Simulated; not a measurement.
Given this structure:

```yaml
crystal:
  lattice:
    - [5.75687, 0.00000, 0.00000]
    - [0.00000, 5.75687, 0.00000]
    - [0.00000, 0.00000, 5.75687]
  atoms:
    - { symbol: Cd, position: [0.00000, 0.00000, 0.00000] }
    - { symbol: S, position: [0.25000, 0.25000, 0.75000] }
    - { symbol: Cd, position: [0.00000, 0.50000, 0.50000] }
    - { symbol: S, position: [0.25000, 0.75000, 0.25000] }
    - { symbol: Cd, position: [0.50000, 0.00000, 0.50000] }
    - { symbol: S, position: [0.75000, 0.25000, 0.25000] }
    - { symbol: Cd, position: [0.50000, 0.50000, 0.00000] }
    - { symbol: S, position: [0.75000, 0.75000, 0.75000] }
```

What crystal do these data define?

Answer. Chemical formula CdS. The symmetry is that of F-43m (No. 216), on a face-centred cubic lattice. Prototype: zinc blende (sphalerite type). Content of the cell: 4 Cd, 4 S (Z = 4). The polyhedra are CdS4 tetrahedra; they share corners. Cd bonds to four S in a tetrahedral arrangement at 2.49 Å. The neighbours of S are four Cd in a tetrahedral arrangement at 2.49 Å. The bonds build a three-dimensional framework.

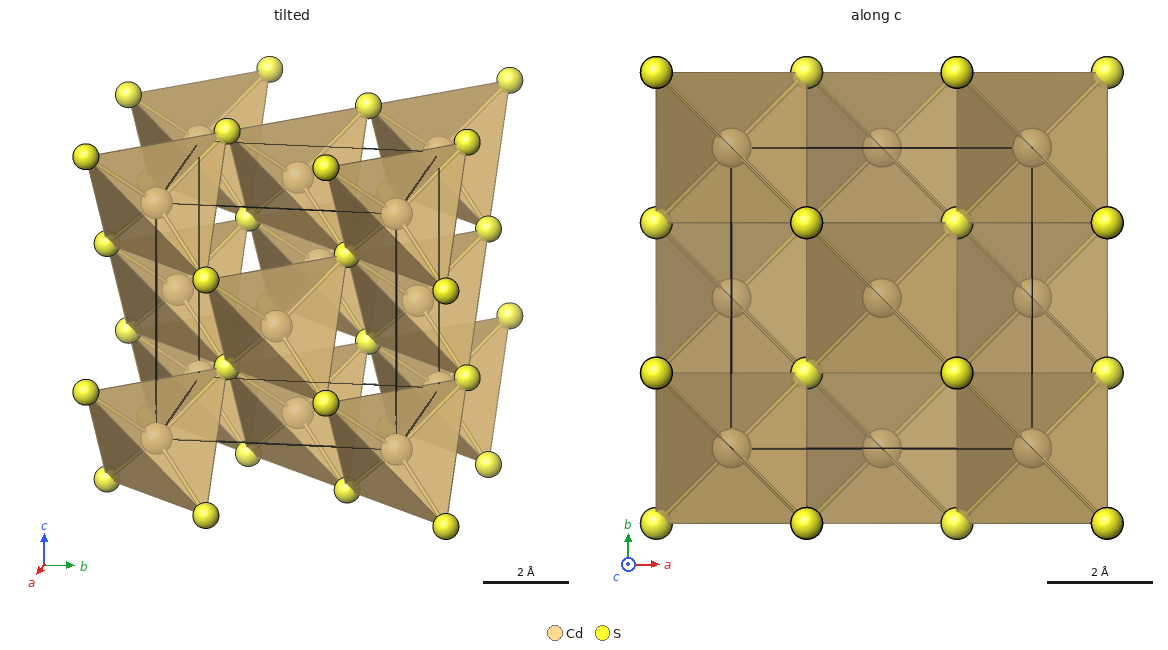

A polyhedral rendering, viewed slightly off an axis and along the c axis. The frame is the conventional unit cell; atoms at its boundary are shown with their periodic copies. A few atoms beyond the faces are included.

The cell started as a structure as deposited in the Crystallography Open Database. Relaxation method: DFT, LDA, plane waves, PAW.

Cost: the LDA relaxation behind this (2 atoms in its input) took 5.1 s on 2 threads (processor not recorded). Command: `dft run input.yaml --threads 2 --pin off --max-ram 2211MiB --backend cpu --events-out ev --progress --plain --runs-dir out`. The program was a development build.
